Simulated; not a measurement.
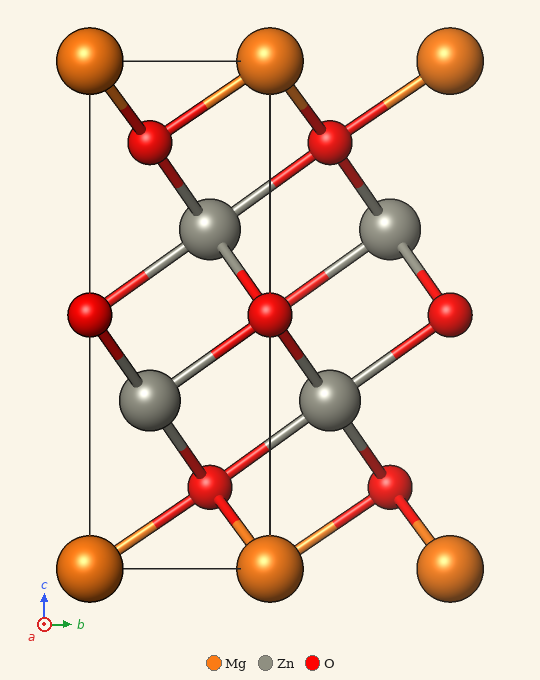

Projection along an edge of the hexagonal mesh, stacking direction c upwards. Every atom sits on one of the three columns of the mesh; call them A, B, C in the order in which they first turn up. The sequence starts with the first layer at or above the cell's origin.

The compound is MgZn₂O₃ (space group P-3m1, No. 164), taken as the geometry relaxed in a fixed cell with the program, DFT PBE, scalar-relativistic, plane waves, PAW.

Question: Read off the stacking sequence over one period.

Answer: Mg(A) – O(B) – Zn(C) – O(A) – Zn(B) – O(C) (six layers in 7.45 Å).

Question: How are the O layers alone stacked?

Answer: O layers alone: BAC, the cubic close-packed type.

Question: Which positions between or in the O layers do the other atoms fill?

Answer: Zn: two octahedral sites; Mg: one octahedral site, counted in one hexagonal cell.

Run time: the PBE relaxation behind this (6 atoms in its input) took 12 s (wall time) on one thread (processor not recorded). The program was a development build.
